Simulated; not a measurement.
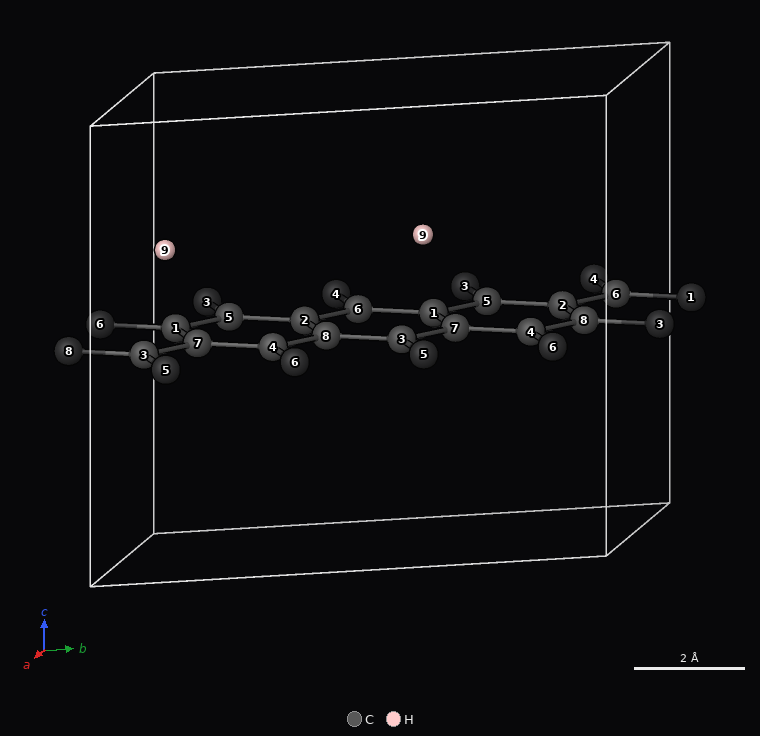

Fig. 1: The structure as given in the input (ball-and-stick view of the 1 × 2 repeat of the cell, with the vacuum cut short, seen slightly off an axis; neighbours outside the cell are drawn fainter; atoms are numbered from 1 in the order of the input). An atom can appear more than once, as a periodic image.

## C8H: single-point calculation (part 1 of 2)

- system: C8H (slab, 9 atoms in the cell)
- method: DFT PBE+D3(BJ), scalar-relativistic, plane waves, PAW, PAW set soft_1, spin-polarised

The structure derives from an entry of the Crystallography Open Database. Figures and captions count atoms from 1; the log counts them from 0 in places.

Log
```
Warning: the atoms were moved onto the symmetric positions of the space group found under crystal.symmetry.tolerance 1.0e-5 (fractional; no operation is sought that the atoms, as they stand in a round, miss by more than twice it, and no atom is moved by as much as it), and the run uses the moved positions. Before a round's move an operation carried an atom to 3.32e-5 Å from where it should land, the largest such distance. Atom 0 (counting from 0) moved farthest, by 1.66e-5 Å; the longest move in fractions of the cell, of whichever atom, is 0.09 of the tolerance, in 1 round. To run the atoms as typed, lower crystal.symmetry.tolerance until the operations that they miss are no longer found, or set crystal.symmetry.detect: false (a key that needs symmetry detection or time reversal refuses this as the deck is read). The positions used, in the order of the run's atom list: position: [0.3333333333, 0.16666666665000002, 0.2352946345]; position: [0.3333333333, 0.6666666666500001, 0.2352946345]; position: [0.8333333333, 0.16666666665000004, 0.2352946345]; position: [0.8333333333, 0.66666666665, 0.2352946345]; position: [0.1666666667, 0.33333333335, 0.2352946345]; position: [0.1666666667, 0.83333333335, 0.2352946345]; position: [0.6666666667, 0.33333333335000004, 0.2352946345]; position: [0.6666666667, 0.83333333335, 0.2352946345]; position: [0.5, 0.1666666667, 0.3311777765]; The lattice was moved too: crystal.lattice keeps the space group found at crystal.symmetry.tolerance 1.0e-5 only nearly: the operation that it misses by the most changes a squared length by the fraction 2.62e-11. The run uses the lattice that is a stretch of the typed one, with no rotation, onto the one that keeps every operation to a double's rounding (on a very oblique basis the stretch itself rounds by more); the deck's lattice vector that moved farthest moved by 3.23e-11 Å. To run the lattice as typed, set crystal.symmetry.detect: false, as for the atoms. crystal.lattice made exact, in Å and degrees: [[4.931304882372013, -8.384150894666839e-11, 0.0], [-2.4656524411720127, 4.270635302016158, 0.0], [0.0, 0.0, 17.0000331944]]. Pasted over the deck's crystal.lattice, beside positions in fractional coordinates, it runs the same cell (given as lengths and angles, that cell in the form's own orientation, a rigid turn of the misfit's size from the one run here, for which a checkpoint.post_process_only pass over this run's state can be refused: where this run relaxes nothing, give such a pass this deck's own crystal.lattice, as typed; behind a relaxation, as crystal.lattice, the state's own cell, identity.cell in its checkpoint.json), and a matrix so pasted ends this notice, except on a very skew basis of the lattice, where the rounding of the pasted numbers themselves can read as a misfit: the cell is then moved again, and that move is told again. The lattice as run is in this notice's lattice.as_run_ang field (Run.prep()["deck_notices"] in Python, the deck_notice line of an events file, deck_notices of dft run --dry-run=json, or deck_notices in record.json in the deck's checkpoint.write directory).
Engine: dft, x86_64-unknown-linux-gnu
Pseudopotentials: kind: paw
Pseudopotential: C, paw, valence charge 4, recommended cutoff 420 eV (normal), [file]
Pseudopotential: H, paw, valence charge 1, recommended cutoff 420 eV (normal), [file]
Functional definition: PBE
  parameter kappa = 0.804
  parameter beta = 0.06672455060314922
  exchange = pbe_x(kappa = kappa, mu = beta*pi^2/3)
  correlation = pbe_c(beta = beta)
Crystal: 9 atoms, lattice volume = 358.017 Å³
Basis set: ecut = 420 eV, 6999 PW (Γ), exchange–correlation on 72×72×240 points (8 copies of the dense FFT grid, shifted against one another)
Bands: 26, of which v1, the nominal top of the filled ones, is band 17 counted from 1 (16 counted from 0)
Symmetry: 2 space group operations
k-points: 13 of 36 (time reversal used)
Non-local potential: C, projectors of the file, l = 0: 2, l = 1: 2, l = 2: 1
Non-local potential: H, projectors of the file, l = 0: 2, l = 1: 1
PAW form: soft (Blöchl's): semilocal exchange-correlation on the pseudo side does not see the compensation charge
PAW one-centre angular grid: C, 110 points (default); XC on 64 Gauss nodes
PAW one-centre angular grid: H, 110 points (default); XC on 64 Gauss nodes
Starting moments: Σ|m| = 1 μB on 1 of 9 sites
Initial wavefunctions: pseudopotential atomic-orbital guess
Functional: x = pbe(κ = 0.804, μ = 0.2195149727645171), c = pbe(β = 0.06672455060314922)
SCF iter   1: F=—  HF=-2026.172677 eV  |F-HF|=—  |Δ(HF+E_count)|=         —  Δρ=3.04e-2 (↑3.04e-2 ↓2.84e-2)  dr2=1.30e1  dr2_m=8.17e-2  M=0.671 μB ∫|m|=0.756 μB  β_m=0.30  ethr=3.10e-3  p=0.000 e·Å  D=1.39e-8 V/Å  ΔV_dip=-0.00 eV  dr2_dipole=8.18e-2  V_vac-E_F(+/−)=7.17/7.17 eV  ⟨swp⟩=9.7  Hψ=4263  notcnv=0  defer=22
efield: sawtooth ramp at fractional position 0.7632 (placed from the atoms, in the widest stretch of the axis that holds none; the zero of the levels goes with the place), width 0.0400; the density the first Hamiltonian is built on has a dipole p = 0.000 e·Å; the dipole correction subtracts the counter field D = 1.39e-8 V/Å, which shifts the + side's vacuum level by -0.00 eV against the − side's; the planar-averaged density in the ramp window peaks in size at 1.5e-6 e/Å³
preconditioner: auto → LDOS  [metal: Δε(μ)=0.062 eV  Ē_g=15.917 eV  σ=0.100 eV  W_gap=0.34  n_scr=38 (ndim 8)  ℏωp=11.2 eV  f_vac=0.717  D(μ)=2.10/eV (n_scr^D=4)]
spin=Collinear: LDOS preconditioning applied to the charge; magnetization (m = ρ↑ − ρ↓) channel mixes plain (no charge-response kernel on spin).
SCF iter   2: F=—  HF=-2023.468254 eV  |F-HF|=—  |Δ(HF+E_count)|=    2.70e0  Δρ=1.96e-2 (↑1.96e-2 ↓1.87e-2)  dr2=5.61e0  dr2_m=1.57e-2  M=0.812 μB ∫|m|=0.861 μB  β_m=0.30  ethr=3.10e-3  p=-0.023 e·Å  D=-1.14e-2 V/Å  ΔV_dip=0.19 eV  dr2_dipole=2.85e-2  V_vac-E_F(+/−)=6.22/6.03 eV  ⟨swp⟩=2.4  Hψ=1396  notcnv=0  defer=116  κ⁻¹=1.0e0(r=1)
SCF iter   3: F=—  HF=-2021.313244 eV  |F-HF|=—  |Δ(HF+E_count)|=    2.16e0  Δρ=3.76e-3 (↑3.76e-3 ↓3.36e-3)  dr2=1.05e-1  dr2_m=5.08e-3  M=0.889 μB ∫|m|=0.913 μB  β_m=0.30  ethr=3.10e-3  p=-0.075 e·Å  D=-3.80e-2 V/Å  ΔV_dip=0.65 eV  dr2_dipole=3.29e-3  V_vac-E_F(+/−)=4.95/4.30 eV  ⟨swp⟩=5.0  Hψ=1632  notcnv=0  defer=114  κ⁻¹=4.8e-3(r=2)
SCF iter   4: F=—  HF=-2021.354508 eV  |F-HF|=—  |Δ(HF+E_count)|=   4.13e-2  Δρ=2.99e-3 (↑2.99e-3 ↓2.75e-3)  dr2=4.84e-2  dr2_m=3.12e-3  M=0.889 μB ∫|m|=0.916 μB  β_m=0.30  ethr=3.17e-4  p=-0.074 e·Å  D=-3.73e-2 V/Å  ΔV_dip=0.63 eV  dr2_dipole=1.42e-3  V_vac-E_F(+/−)=4.88/4.24 eV  ⟨swp⟩=3.7  Hψ=1334  notcnv=0  defer=83  κ⁻¹=7.8e-4(r=3)
SCF iter   5: F=—  HF=-2021.437825 eV  |F-HF|=—  |Δ(HF+E_count)|=   8.33e-2  Δρ=9.91e-4 (↑9.91e-4 ↓8.76e-4)  dr2=5.83e-3  dr2_m=1.92e-3  M=0.892 μB ∫|m|=0.919 μB  β_m=1.00  ethr=1.47e-4  p=-0.065 e·Å  D=-3.27e-2 V/Å  ΔV_dip=0.56 eV  dr2_dipole=4.93e-6  V_vac-E_F(+/−)=4.87/4.32 eV  ⟨swp⟩=3.1  Hψ=1066  notcnv=0  defer=83  κ⁻¹=5.8e-5(r=4)
SCF iter   6: F=—  HF=-2021.448228 eV  |F-HF|=—  |Δ(HF+E_count)|=   1.04e-2  Δρ=3.46e-4 (↑3.46e-4 ↓3.28e-4)  dr2=5.68e-4  dr2_m=1.42e-4  M=0.902 μB ∫|m|=0.935 μB  β_m=1.00  ethr=1.77e-5  p=-0.068 e·Å  D=-3.44e-2 V/Å  ΔV_dip=0.59 eV  dr2_dipole=3.01e-6  V_vac-E_F(+/−)=4.86/4.27 eV  ⟨swp⟩=2.2  Hψ=1225  notcnv=0  defer=83  κ⁻¹=5.7e-5(r=5)
SCF iter   7: F=—  HF=-2021.449230 eV  |F-HF|=—  |Δ(HF+E_count)|=   1.00e-3  Δρ=1.41e-4 (↑1.26e-4 ↓1.41e-4)  dr2=1.42e-4  dr2_m=1.38e-5  M=0.905 μB ∫|m|=0.939 μB  β_m=1.00  ethr=1.72e-6  p=-0.071 e·Å  D=-3.57e-2 V/Å  ΔV_dip=0.61 eV  dr2_dipole=3.16e-6  V_vac-E_F(+/−)=4.87/4.27 eV  ⟨swp⟩=2.7  Hψ=1228  notcnv=0  defer=83  κ⁻¹=3.6e-6(r=6)
SCF iter   8: F=—  HF=-2021.449356 eV  |F-HF|=—  |Δ(HF+E_count)|=   1.26e-4  Δρ=6.60e-5 (↑4.76e-5 ↓6.60e-5)  dr2=3.95e-5  dr2_m=2.08e-6  M=0.906 μB ∫|m|=0.940 μB  β_m=1.00  ethr=4.31e-7  p=-0.070 e·Å  D=-3.56e-2 V/Å  ΔV_dip=0.60 eV  dr2_dipole=1.15e-7  V_vac-E_F(+/−)=4.88/4.28 eV  ⟨swp⟩=2.5  Hψ=955  notcnv=0  defer=83  κ⁻¹=7.5e-7(r=7)
SCF iter   9: F=—  HF=-2021.449350 eV  |F-HF|=—  |Δ(HF+E_count)|=   6.49e-6  Δρ=3.38e-5 (↑2.15e-5 ↓3.38e-5)  dr2=1.32e-5  dr2_m=4.85e-7  M=0.906 μB ∫|m|=0.941 μB  β_m=1.20  ethr=1.20e-7  p=-0.071 e·Å  D=-3.58e-2 V/Å  ΔV_dip=0.61 eV  dr2_dipole=1.96e-7  V_vac-E_F(+/−)=4.88/4.27 eV  ⟨swp⟩=2.3  Hψ=884  notcnv=0  defer=83
Mixer restart at iter 9: flushing history
spin-set hold released at iteration 9 (site moments contracting): the magnetisation degrees of freedom join the quasi-Newton model from the next iteration; the mixer history was flushed
SCF iter  10: F=—  HF=-2021.449355 eV  |F-HF|=—  |Δ(HF+E_count)|=   5.03e-6  Δρ=2.28e-5 (↑1.70e-5 ↓2.28e-5)  dr2=7.46e-6  dr2_m=7.67e-8  M=0.907 μB ∫|m|=0.942 μB  β_m=0.59  ethr=3.99e-8  p=-0.071 e·Å  D=-3.58e-2 V/Å  ΔV_dip=0.61 eV  dr2_dipole=1.39e-7  V_vac-E_F(+/−)=4.88/4.27 eV  ⟨swp⟩=2.0  Hψ=699  notcnv=0  defer=83
density mixer auto → msr1: a metal under ldos (density of states about μ 0.28 of a free-electron gas's, 38 screened modes)
SCF iter  11: F=—  HF=-2021.449366 eV  |F-HF|=—  |Δ(HF+E_count)|=   1.09e-5  Δρ=1.09e-5 (↑1.09e-5 ↓6.35e-6)  dr2=7.93e-7  dr2_m=1.13e-7  M=0.907 μB ∫|m|=0.942 μB  β_m=0.64  ethr=2.26e-8  p=-0.071 e·Å  D=-3.59e-2 V/Å  ΔV_dip=0.61 eV  dr2_dipole=1.77e-8  V_vac-E_F(+/−)=4.89/4.28 eV  ⟨swp⟩=2.5  Hψ=968  notcnv=0  defer=83
SCF iter  12: F=—  HF=-2021.449370 eV  |F-HF|=—  |Δ(HF+E_count)|=   4.83e-6  Δρ=5.74e-6 (↑5.74e-6 ↓3.00e-6)  dr2=1.06e-7  dr2_m=5.06e-8  M=0.908 μB ∫|m|=0.942 μB  β_m=0.77  ethr=2.40e-9  p=-0.071 e·Å  D=-3.59e-2 V/Å  ΔV_dip=0.61 eV  dr2_dipole=3.57e-9  V_vac-E_F(+/−)=4.89/4.28 eV  ⟨swp⟩=2.5  Hψ=1006  notcnv=0  defer=83
SCF iter  13: F=—  HF=-2021.449372 eV  |F-HF|=—  |Δ(HF+E_count)|=   1.45e-6  Δρ=1.78e-6 (↑1.78e-6 ↓1.08e-6)  dr2=2.79e-8  dr2_m=2.10e-9  M=0.908 μB ∫|m|=0.942 μB  β_m=0.73  ethr=3.03e-10  p=-0.071 e·Å  D=-3.59e-2 V/Å  ΔV_dip=0.61 eV  dr2_dipole=4.04e-10  V_vac-E_F(+/−)=4.89/4.28 eV  ⟨swp⟩=24.4  Hψ=6455  notcnv=0
iter 14 met the thresholds in force, and the SCF goes on: an eigenvalue changes by 9.68 meV, over its tolerance of 0.50 meV (output.eigenvalues, Limitations)
SCF iter  14: F=-2021.449372 eV  HF=-2021.449372 eV  |F-HF|=4.51e-8  |Δ(HF+E_count)|=   3.87e-8  Δρ=6.00e-7 (↑5.50e-7 ↓6.00e-7)  dr2=3.17e-9  dr2_m=3.06e-10  M=0.908 μB ∫|m|=0.942 μB  β_m=0.82  ethr=8.46e-11  p=-0.071 e·Å  D=-3.59e-2 V/Å  ΔV_dip=0.61 eV  dr2_dipole=4.07e-11  V_vac-E_F(+/−)=4.89/4.28 eV  ⟨swp⟩=12.1  Hψ=4574  notcnv=0
SCF iter  15: F=-2021.449372 eV  HF=-2021.449372 eV  |F-HF|=1.25e-9  |Δ(HF+E_count)|=   4.55e-8  Δρ=2.19e-7 (↑1.19e-7 ↓2.19e-7)  dr2=2.53e-10  dr2_m=4.03e-11  M=0.908 μB ∫|m|=0.942 μB  ethr=9.59e-12  p=-0.071 e·Å  D=-3.59e-2 V/Å  ΔV_dip=0.61 eV  dr2_dipole=2.36e-12  V_vac-E_F(+/−)=4.89/4.28 eV  ⟨swp⟩=10.5  Hψ=4392  notcnv=0
SCF 1 converged in 15 iterations: F = -2021.449372 eV  dr2 = 2.53e-10
  greatest PAW one-centre occupation: 0.678 electrons in one spin orbital (limit 2), on the C atom at site 6 (counted from 0), in its partial waves of l = 0
```

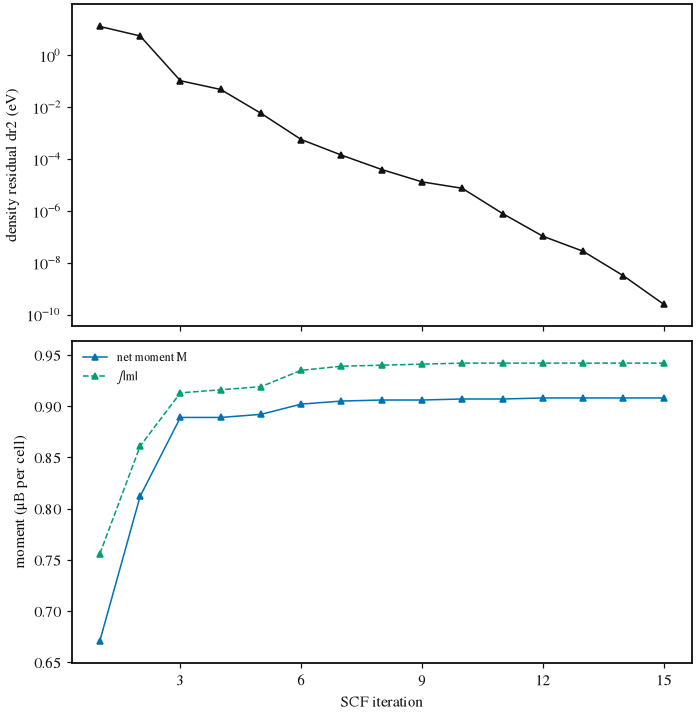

Fig. 2: Convergence of the self-consistent field: density residual dr2 and magnetic moment against the SCF iteration. The residual falls at every step. The net moment goes from 0.7 to 0.9 μB per cell.

```
WARN: The output density's exchange-correlation potential varies sharply where the density is thin. Do not read a vacuum level from v_tot or v_xc, or from such a field of the output density. On a cell that repeats whose density bears no net charge and no dipole along the vacuum's axis use v_es (v_loc + v_h of the components); under efield.dipole_correction with no amplitude use v_es + v_field, which holds any external_charges[].barrier, or the levels of the report's work_function block, which leave it out; under a non-zero efield.amplitude the vacuum is tilted and has no level; on a cell that repeats and bears such a dipole with no correction it is tilted too, and efield.dipole_correction with no amplitude gives each side of its ramp a level where efield: is served; in a cell that repeats whose density bears a net charge (total_charge, or a fill off its count) it is curved and has none; of a slab under crystal.periodic whose density bears no net charge use v_es, which has a level on each side, short of where the two are joined; of another it falls or rises all the way out and has none; of a slab beside external_charges read slab_vacuum_level instead, which it has where they leave it neutral. The grid or the basis barely resolves most such structure, and the values can differ between equally converged runs; as a rule a tighter scf.convergence.dr2_threshold does not remove it. Where the density itself ripples (under the LDA too) a higher basis.ecutwfc lessens it. The files hold the spikes' plane waves up to the density's cutoff. Files: v_tot_of_output_density and the like, and their columns of v_z.tsv (output.write_potential); v_xc_of_output_density and the like, and their columns of v_comp_z.tsv (output.write_potential_components). Measured: with its Gaussian average of σ = 0.25 Å subtracted twice, the exchange-correlation potential is over 0.1 eV at 1494 of the grid points where the equally averaged density (valence and model cores) is under 1e-3 e/Å³, and 0.545 eV at the most among them, at an averaged density of 4.3e-4 e/Å³. The input density's (outcome.potential() and, of a run that writes arrays, v_tot and v_xc) is over 0.1 eV, so measured, at 1362 points of its own thin density, 0.548 eV at the most. See output.write_potential in the manual, Limitations
SCF converged after 15 iterations
an eigenvalue changed by more than its tolerance at an iteration that met the thresholds in force, so the SCF went on 1 time: the last check found none over its tolerance
Magnetization: 0.9076 μB (16.9538 up, 16.0462 down)
```

The PBE+D3(BJ) single point behind this (9 atoms in its input) took 13 s of wall time on one thread of AMD EPYC 9R45 (Zen 5), with a peak memory of 0.63 GiB. The host was shared, so the time is rough. The program was a development build.
